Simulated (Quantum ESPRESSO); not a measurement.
# Run report: ZrO2, single-point calculation

- system: ZrO2 (P2₁/c, 12 atoms in the cell)
- method: Kohn-Sham DFT of a periodic cell, PBE, SG15 PBE 1.2, no spin polarisation (Quantum ESPRESSO 7.5)

The structure derives from an entry of the Crystallography Open Database. The volume is scaled by 1.02.

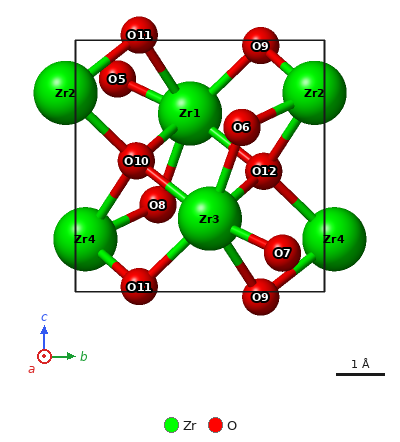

*The input geometry (ball-and-stick view of the cell of the calculation, along the a axis; atoms are numbered from 1 in the order of the input).*

## Summary

```json
{"quantity": "outcome", "value": "converged"}
{"quantity": "space group (tolerance 0.01 Å)", "value": "P2₁/c (14)"}
{"quantity": "electrons treated", "value": "96"}
{"quantity": "free energy", "value": "−8666.1055 eV"}
{"quantity": "Fermi energy", "value": "11.989 eV"}
{"quantity": "gap on the k-point mesh", "value": "3.70 eV"}
{"quantity": "pressure", "value": "−3.45 GPa"}
{"quantity": "largest force (length of the vector)", "value": "0.172 eV/Å"}
{"quantity": "hardware", "value": "2 threads of Arm Neoverse V2, 24 GiB of memory available, shared host"}
{"quantity": "wall time", "value": "68 s (CPU time 2.3 min)"}
{"quantity": "peak memory", "value": "0.4 GiB"}
```

## Input
```
&CONTROL
  calculation = 'scf'
  prefix = 'pwscf'
  outdir = './tmp'
  pseudo_dir = './pseudo'
  tprnfor = .true.
  tstress = .true.
  disk_io = 'nowf'
/
&SYSTEM
  ibrav = 0
  nat = 12
  ntyp = 2
  ecutwfc = 70
  nbnd = 62
  occupations = 'smearing'
  smearing = 'fd'
  degauss = 0.00367493
/
&ELECTRONS
  conv_thr = 2.4d-09
  electron_maxstep = 120
  mixing_beta = 0.5
/
ATOMIC_SPECIES
Zr    91.2240 Zr_ONCV_PBE-1.2.upf
O     15.9990 O_ONCV_PBE-1.2.upf
CELL_PARAMETERS angstrom
   5.1827983447    0.0000000000    0.0000000000
   0.0000000000    5.2367533219    0.0000000000
  -0.8533762843    0.0000000000    5.2899621445
ATOMIC_POSITIONS crystal
Zr     0.2762000000    0.4603000000    0.7090000000
Zr     0.7238000000    0.9603000000    0.7910000000
Zr     0.7238000000    0.5397000000    0.2910000000
Zr     0.2762000000    0.0397000000    0.2090000000
O      0.0694000000    0.1685000000    0.8463000000
O      0.9306000000    0.6685000000    0.6537000000
O      0.9306000000    0.8315000000    0.1537000000
O      0.0694000000    0.3315000000    0.3463000000
O      0.4490000000    0.7441000000    0.9792000000
O      0.5510000000    0.2441000000    0.5208000000
O      0.5510000000    0.2559000000    0.0208000000
O      0.4490000000    0.7559000000    0.4792000000
K_POINTS automatic
3 3 3 0 0 0
```

Launch command:
```bash
OMP_NUM_THREADS=1 mpirun -n 2 pw.x -nk 2 -in pw.in > pw.out
```

## The program's output
```
This program is part of the open-source Quantum ESPRESSO suite
     for quantum simulation of materials; please cite
         "P. Giannozzi et al., J. Phys.:Condens. Matter 21 395502 (2009);
         "P. Giannozzi et al., J. Phys.:Condens. Matter 29 465901 (2017);
         "P. Giannozzi et al., J. Chem. Phys. 152 154105 (2020);
          URL
     in publications or presentations arising from this work. More details at

     Message from routine setup:
     using ibrav=0 with symmetry is DISCOURAGED, use correct ibrav instead

     K-points division:     npool     =       2
     Subspace diagonalization in iterative solution of the eigenvalue problem:
     a serial algorithm will be used

     G-vector sticks info
     --------------------
     sticks:   dense  smooth     PW     G-vecs:    dense   smooth      PW
     Sum        2165    2165    593                76631    76631   10975

     Using Slab Decomposition

     bravais-lattice index     =            0
     lattice parameter (alat)  =       9.7941  a.u.
     unit-cell volume          =     968.8925 (a.u.)^3
     number of atoms/cell      =           12
     number of atomic types    =            2
     number of electrons       =        96.00
     number of Kohn-Sham states=           62
     kinetic-energy cutoff     =      70.0000  Ry
     charge density cutoff     =     280.0000  Ry
     scf convergence threshold =      2.4E-09
     mixing beta               =       0.5000
     number of iterations used =            8  plain     mixing
     Exchange-correlation= PBE
                           (   1   4   3   4   0   0   0)

     celldm(1)=   9.794069  celldm(2)=   0.000000  celldm(3)=   0.000000
     celldm(4)=   0.000000  celldm(5)=   0.000000  celldm(6)=   0.000000

     crystal axes: (cart. coord. in units of alat)
               a(1) = (   1.000000   0.000000   0.000000 )
               a(2) = (   0.000000   1.010410   0.000000 )
               a(3) = (  -0.164656   0.000000   1.020677 )

     reciprocal axes: (cart. coord. in units 2 pi/alat)
               b(1) = (  1.000000 -0.000000  0.161320 )
               b(2) = (  0.000000  0.989697 -0.000000 )
               b(3) = (  0.000000  0.000000  0.979742 )

     PseudoPot. # 1 for Zr read from file:
     Zr_ONCV_PBE-1.2.upf
     Pseudo is Norm-conserving, Zval = 12.0
     Generated using ONCVPSP code by D. R. Hamann
     Using radial grid of  602 points,  6 beta functions with:
                l(1) =   0
                l(2) =   0
                l(3) =   1
                l(4) =   1
                l(5) =   2
                l(6) =   2

     PseudoPot. # 2 for O  read from file:
     O_ONCV_PBE-1.2.upf
     Pseudo is Norm-conserving, Zval =  6.0
     Generated using ONCVPSP code by D. R. Hamann
     Using radial grid of  602 points,  4 beta functions with:
                l(1) =   0
                l(2) =   0
                l(3) =   1
                l(4) =   1

     atomic species   valence    mass     pseudopotential
     Zr               12.00    91.22400     Zr( 1.00)
     O                 6.00    15.99900     O ( 1.00)

      4 Sym. Ops., with inversion, found ( 2 have fractional translation)

   Cartesian axes

     site n.     atom                  positions (alat units)
         1        Zr     tau(   1) = (   0.1594592   0.4650919   0.7236599  )
         2        Zr     tau(   2) = (   0.5935575   0.9702971   0.8073554  )
         3        Zr     tau(   3) = (   0.6758852   0.5453185   0.2970170  )
         4        Zr     tau(   4) = (   0.2417870   0.0401133   0.2133215  )
         5        O      tau(   5) = (  -0.0699480   0.1702542   0.8637988  )
         6        O      tau(   6) = (   0.8229647   0.6754593   0.6672164  )
         7        O      tau(   7) = (   0.9052924   0.8401562   0.1568780  )
         8        O      tau(   8) = (   0.0123798   0.3349510   0.3534604  )
         9        O      tau(   9) = (   0.2877693   0.7518464   0.9994467  )
        10        O      tau(  10) = (   0.4652474   0.2466412   0.5315685  )
        11        O      tau(  11) = (   0.5475752   0.2585640   0.0212301  )
        12        O      tau(  12) = (   0.3700971   0.7637692   0.4891083  )

     number of k points=    10  Fermi-Dirac smearing, width (Ry)=  0.0037
                       cart. coord. in units 2pi/alat
        k(    1) = (   0.0000000   0.0000000   0.0000000), wk =   0.0740741
        k(    2) = (   0.0000000   0.0000000   0.3265807), wk =   0.1481481
        k(    3) = (   0.0000000   0.3298990   0.0000000), wk =   0.1481481
        k(    4) = (   0.0000000   0.3298990   0.3265807), wk =   0.2962963
        k(    5) = (   0.3333333   0.0000000   0.0537733), wk =   0.1481481
        k(    6) = (   0.3333333   0.0000000   0.3803540), wk =   0.1481481
        k(    7) = (   0.3333333   0.0000000  -0.2728074), wk =   0.1481481
        k(    8) = (   0.3333333   0.3298990   0.0537733), wk =   0.2962963
        k(    9) = (   0.3333333   0.3298990   0.3803540), wk =   0.2962963
        k(   10) = (   0.3333333   0.3298990  -0.2728074), wk =   0.2962963

     Dense  grid:    76631 G-vectors     FFT dimensions: (  54,  54,  54)

     Initial potential from superposition of free atoms

     starting charge      95.3816, renormalised to      96.0000
     Starting wfcs are random

     Self-consistent Calculation

     iteration #  1     ecut=    70.00 Ry     beta= 0.50
     Davidson diagonalization with overlap
     ethr =  1.00E-02,  avg # of iterations = 10.1

     total energy              =    -635.74172645 Ry
     estimated scf accuracy    <       3.59017638 Ry

     iteration #  2     ecut=    70.00 Ry     beta= 0.50
     Davidson diagonalization with overlap
     ethr =  3.74E-03,  avg # of iterations =  2.7

     total energy              =    -636.74706473 Ry
     estimated scf accuracy    <       1.00433165 Ry

     iteration #  3     ecut=    70.00 Ry     beta= 0.50
     Davidson diagonalization with overlap
     ethr =  1.05E-03,  avg # of iterations =  2.4

     total energy              =    -636.93999091 Ry
     estimated scf accuracy    <       0.03132339 Ry

     iteration #  4     ecut=    70.00 Ry     beta= 0.50
     Davidson diagonalization with overlap
     ethr =  3.26E-05,  avg # of iterations = 11.6

     total energy              =    -636.94499178 Ry
     estimated scf accuracy    <       0.01328732 Ry

     iteration #  5     ecut=    70.00 Ry     beta= 0.50
     Davidson diagonalization with overlap
     ethr =  1.38E-05,  avg # of iterations =  2.0

     total energy              =    -636.94685866 Ry
     estimated scf accuracy    <       0.00047554 Ry

     iteration #  6     ecut=    70.00 Ry     beta= 0.50
     Davidson diagonalization with overlap
     ethr =  4.95E-07,  avg # of iterations =  5.1

     total energy              =    -636.94695519 Ry
     estimated scf accuracy    <       0.00014281 Ry

     iteration #  7     ecut=    70.00 Ry     beta= 0.50
     Davidson diagonalization with overlap
     ethr =  1.49E-07,  avg # of iterations =  3.9

     total energy              =    -636.94698773 Ry
     estimated scf accuracy    <       0.00009506 Ry

     iteration #  8     ecut=    70.00 Ry     beta= 0.50
     Davidson diagonalization with overlap
     ethr =  9.90E-08,  avg # of iterations =  2.5

     total energy              =    -636.94700876 Ry
     estimated scf accuracy    <       0.00000136 Ry

     iteration #  9     ecut=    70.00 Ry     beta= 0.50
     Davidson diagonalization with overlap
     ethr =  1.42E-09,  avg # of iterations =  4.5

     total energy              =    -636.94700914 Ry
     estimated scf accuracy    <       0.00000165 Ry

     iteration # 10     ecut=    70.00 Ry     beta= 0.50
     Davidson diagonalization with overlap
     ethr =  1.42E-09,  avg # of iterations =  2.0

     total energy              =    -636.94700929 Ry
     estimated scf accuracy    <       0.00000011 Ry

     iteration # 11     ecut=    70.00 Ry     beta= 0.50
     Davidson diagonalization with overlap
     ethr =  1.13E-10,  avg # of iterations =  4.0

     End of self-consistent calculation

          k = 0.0000 0.0000 0.0000 (  9611 PWs)   bands (ev):

   -37.4154 -37.3598 -37.3523 -37.3523 -15.9956 -15.9386 -15.9367 -15.6266
   -15.5477 -15.4959 -15.4462 -15.4146 -15.3794 -15.3521 -15.3086 -15.2407
    -7.2794  -6.3162  -6.1597  -6.0907  -5.5345  -5.4863  -5.2952  -5.1989
     5.2999   5.3182   5.7508   5.8818   5.8951   6.2370   7.0377   7.2038
     7.4746   7.6678   7.7118   7.7888   8.3533   8.4108   8.4647   8.5077
     8.6099   9.0507   9.1318   9.4128   9.6507   9.7226  10.0019  10.2381
    14.2016  14.5262  14.7961  15.0532  15.1328  15.5141  15.6136  15.9029
    15.9620  16.4617  16.5779  16.5953  16.8939  17.0304

          k = 0.0000 0.0000 0.3266 (  9583 PWs)   bands (ev):

   -37.4012 -37.3730 -37.3530 -37.3526 -15.9032 -15.8585 -15.8026 -15.7024
   -15.6787 -15.4952 -15.4324 -15.4317 -15.3976 -15.3634 -15.3384 -15.3288
    -6.8955  -6.2062  -6.1976  -6.1151  -5.6209  -5.5510  -5.4747  -5.3142
     5.5540   5.7966   5.9086   6.1229   6.5073   6.6224   6.7237   6.9558
     7.0298   7.5791   7.6438   7.7892   7.9404   8.0913   8.3256   8.4975
     8.7616   8.8419   8.9990   9.2527   9.5988   9.6732   9.7027   9.8965
    14.3028  14.5093  14.5864  14.8637  15.5219  15.5330  15.9572  15.9939
    16.1145  16.1483  16.6774  16.9663  17.4548  17.4823

          k = 0.0000 0.3299 0.0000 (  9582 PWs)   bands (ev):

   -37.4031 -37.3770 -37.3507 -37.3490 -15.9038 -15.8673 -15.8020 -15.6536
   -15.6301 -15.5226 -15.5000 -15.4700 -15.4167 -15.3954 -15.3195 -15.2603
    -6.8645  -6.2491  -6.0854  -6.0182  -5.7054  -5.5714  -5.4639  -5.3998
     5.4944   5.6422   5.8210   6.1613   6.2546   6.4364   6.7113   6.8355
     6.9209   7.5275   7.8345   7.8353   8.0515   8.3999   8.7254   8.7403
     8.7941   8.8668   9.2389   9.2983   9.3335   9.5065   9.8867   9.8948
    14.6466  14.7551  14.8424  14.9913  15.0933  15.3781  15.6386  15.7951
    15.9473  16.3423  16.6671  16.9295  17.1928  17.2282

          k = 0.0000 0.3299 0.3266 (  9576 PWs)   bands (ev):

   -37.3921 -37.3759 -37.3581 -37.3537 -15.8489 -15.8067 -15.7477 -15.7450
   -15.6765 -15.5913 -15.4836 -15.4353 -15.4026 -15.3717 -15.3421 -15.3067
    -6.6376  -6.2501  -6.1794  -6.1472  -5.6442  -5.5673  -5.5054  -5.4280
     5.8684   5.9607   6.0514   6.2271   6.3754   6.5566   6.6652   6.9543
     7.0895   7.3462   7.5583   7.7862   8.0306   8.1922   8.3962   8.4568
     8.5740   8.7545   9.1057   9.2488   9.4176   9.5323   9.6505   9.7519
    14.4628  14.5809  14.7710  14.8065  15.2062  15.4066  15.7704  15.9279
    16.0964  16.2094  16.7310  16.7563  17.1896  17.3609

          k = 0.3333 0.0000 0.0538 (  9584 PWs)   bands (ev):

   -37.4013 -37.3665 -37.3629 -37.3491 -15.9206 -15.8525 -15.8347 -15.6830
   -15.5560 -15.5081 -15.5010 -15.4768 -15.3840 -15.3787 -15.3381 -15.3096
    -6.9134  -6.1898  -6.1303  -6.0995  -5.6705  -5.4571  -5.4373  -5.4163
     5.3227   5.6607   5.9074   5.9144   6.0114   6.2242   6.8528   6.9152
     7.3621   7.4592   7.8205   7.9933   8.0855   8.2686   8.5514   8.8088
     8.8201   8.9568   9.0030   9.3950   9.5350   9.6716   9.7752  10.1857
    13.9777  14.5484  14.7918  14.8013  15.3928  15.4445  15.4752  15.7903
    16.3925  16.4167  16.5923  16.6756  17.1192  17.4351

          k = 0.3333 0.0000 0.3804 (  9581 PWs)   bands (ev):

   -37.3836 -37.3766 -37.3702 -37.3493 -15.8278 -15.7826 -15.7561 -15.7384
   -15.6687 -15.6136 -15.5424 -15.4403 -15.3613 -15.3560 -15.3489 -15.3331
    -6.5510  -6.2280  -6.0767  -6.0638  -5.7686  -5.6395  -5.5147  -5.4957
     5.6955   5.9234   5.9770   6.2189   6.2287   6.3908   6.9721   6.9862
     7.1372   7.2201   7.4095   7.8673   7.8712   8.4665   8.5044   8.6578
     8.7940   8.8566   8.9639   9.0855   9.2661   9.4854   9.7994  10.0353
    13.9374  14.2658  14.8283  15.0262  15.1460  15.4701  15.6960  15.9212
    16.2645  16.3998  16.6885  16.8821  17.3748  17.6179

          k = 0.3333 0.0000-0.2728 (  9582 PWs)   bands (ev):

   -37.3971 -37.3667 -37.3592 -37.3567 -15.8924 -15.8855 -15.7806 -15.7486
   -15.6021 -15.5568 -15.5074 -15.4673 -15.3706 -15.3690 -15.3152 -15.2525
    -6.7458  -6.2501  -6.1395  -6.0659  -5.5884  -5.5675  -5.5090  -5.4750
     5.6817   5.8263   5.8729   6.1065   6.1645   6.5121   6.6089   6.7661
     7.1944   7.7287   7.7322   7.9424   7.9884   8.2380   8.3746   8.7082
     8.9026   8.9477   9.0986   9.1968   9.2242   9.5675   9.5911   9.9678
    14.1299  14.2733  14.8230  15.0211  15.2974  15.3165  15.5871  15.6275
    16.0185  16.4851  16.8809  17.0071  17.3574  17.4651

          k = 0.3333 0.3299 0.0538 (  9596 PWs)   bands (ev):

   -37.3923 -37.3753 -37.3589 -37.3532 -15.8926 -15.8369 -15.7757 -15.7323
   -15.6601 -15.5684 -15.4704 -15.4318 -15.3883 -15.3569 -15.3444 -15.2997
    -6.6884  -6.2532  -6.0862  -6.0683  -5.7491  -5.6084  -5.4579  -5.4340
     5.5619   5.8897   6.0857   6.2264   6.2916   6.5185   6.7278   6.8516
     7.2007   7.3703   7.6216   7.8497   8.0942   8.2488   8.4170   8.6201
     8.7340   8.9319   9.0650   9.2207   9.3035   9.5604   9.5859   9.7880
    14.2816  14.4439  14.8050  15.0039  15.4058  15.4264  15.6310  15.7775
    15.8893  16.0566  16.9375  17.1212  17.3424  17.4108

          k = 0.3333 0.3299 0.3804 (  9596 PWs)   bands (ev):

   -37.3797 -37.3742 -37.3694 -37.3564 -15.9046 -15.8583 -15.8467 -15.7873
   -15.5652 -15.5514 -15.4447 -15.3940 -15.3778 -15.3657 -15.3381 -15.3170
    -6.5132  -6.3707  -6.3403  -6.1657  -5.5553  -5.5293  -5.4947  -5.3779
     5.8442   6.1175   6.1630   6.2905   6.4722   6.5256   6.6428   6.8823
     7.2156   7.4232   7.7086   7.7625   8.0955   8.1318   8.3234   8.4981
     8.6080   8.7427   8.9541   9.0449   9.1229   9.4938   9.5150   9.7873
    14.0880  14.4652  14.7305  14.9342  15.1518  15.3740  15.5904  15.8458
    15.9243  16.2966  16.5313  16.9160  17.3516  17.4953

          k = 0.3333 0.3299-0.2728 (  9579 PWs)   bands (ev):

   -37.3895 -37.3740 -37.3596 -37.3565 -15.9574 -15.9134 -15.8765 -15.7773
   -15.5784 -15.4818 -15.4397 -15.4115 -15.3737 -15.3394 -15.3107 -15.2700
    -6.7256  -6.4190  -6.2556  -6.1616  -5.6072  -5.5467  -5.3383  -5.2955
     5.7885   5.9946   6.1316   6.2261   6.4590   6.5204   6.6315   6.9644
     7.0295   7.3822   7.6291   7.9812   8.0444   8.1818   8.3899   8.5770
     8.7290   8.9139   8.9710   9.1086   9.2703   9.3619   9.5570   9.6947
    14.2571  14.3595  14.8070  14.9382  15.1250  15.2817  15.5621  15.7148
    16.0587  16.1942  16.4180  16.7843  17.1495  17.3455

     the Fermi energy is    11.9893 ev

!    total energy              =    -636.94700932 Ry
     estimated scf accuracy    <          2.2E-09 Ry
     smearing contrib. (-TS)   =      -0.00000000 Ry
     internal energy E=F+TS    =    -636.94700932 Ry

     The total energy is F=E-TS. E is the sum of the following terms:
     one-electron contribution =    -144.94061596 Ry
     hartree contribution      =     125.78955802 Ry
     xc contribution           =    -104.12092271 Ry
     ewald contribution        =    -513.67502866 Ry

     convergence has been achieved in  11 iterations

     Forces acting on atoms (cartesian axes, Ry/au):

     atom    1 type  1   force =    -0.00368538   -0.00545526    0.00111551
     atom    2 type  1   force =     0.00368538   -0.00545526   -0.00111551
     atom    3 type  1   force =     0.00368538    0.00545526   -0.00111551
     atom    4 type  1   force =    -0.00368538    0.00545526    0.00111551
     atom    5 type  2   force =    -0.00226544    0.00092787   -0.00233972
     atom    6 type  2   force =     0.00226544    0.00092787    0.00233972
     atom    7 type  2   force =     0.00226544   -0.00092787    0.00233972
     atom    8 type  2   force =    -0.00226544   -0.00092787   -0.00233972
     atom    9 type  2   force =     0.00268609   -0.00323325   -0.00274560
     atom   10 type  2   force =    -0.00268609   -0.00323325    0.00274560
     atom   11 type  2   force =    -0.00268609    0.00323325    0.00274560
     atom   12 type  2   force =     0.00268609    0.00323325   -0.00274560

     Total force =     0.018029     Total SCF correction =     0.000107

     Computing stress (Cartesian axis) and pressure

          total   stress  (Ry/bohr**3)                   (kbar)     P=      -34.55
  -0.00025047   0.00000000  -0.00004151          -36.85        0.00       -6.11
   0.00000000  -0.00022068   0.00000000            0.00      -32.46        0.00
  -0.00004151   0.00000000  -0.00023339           -6.11        0.00      -34.33

=------------------------------------------------------------------------------=
   JOB DONE.
=------------------------------------------------------------------------------=
```

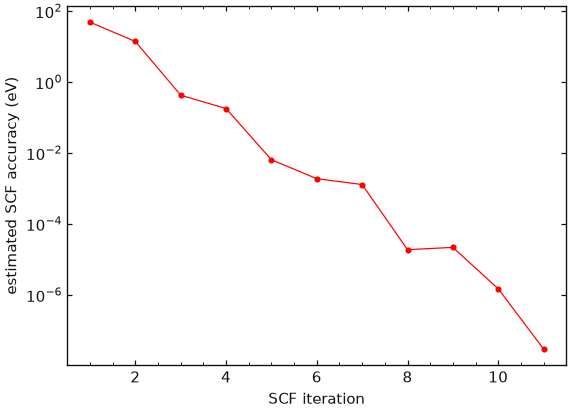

*Convergence of the self-consistent field: estimated SCF accuracy against the iteration.*

The field takes 11 iterations in all.

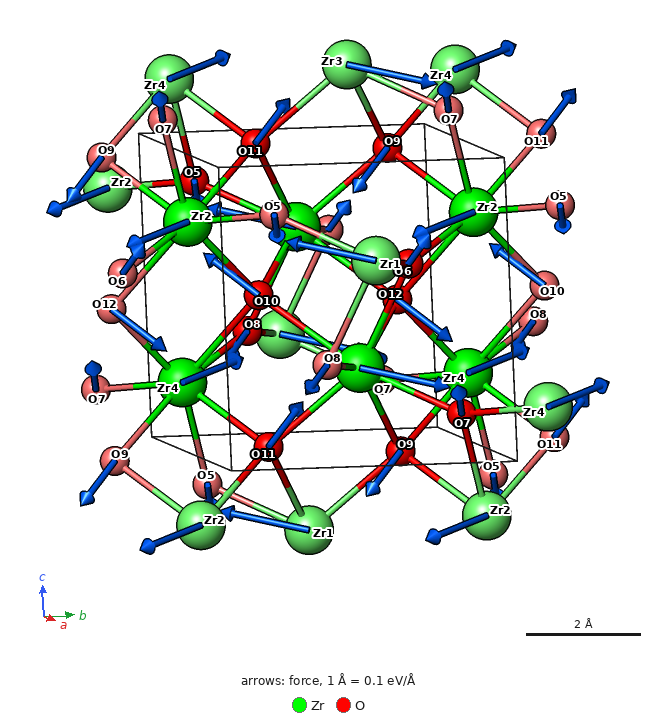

*Forces on the atoms as blue arrows (ball-and-stick view of the cell of the calculation, seen slightly off an axis; neighbours outside the cell are drawn fainter; atoms are numbered from 1 in the order of the input).*

The largest act on all 4 Zr atoms (0.17 eV/Å); O9, O10, O11, O12 (0.13 eV/Å); O5, O6, O7, O8 (0.09 eV/Å). The geometry is not a stationary point of this energy.
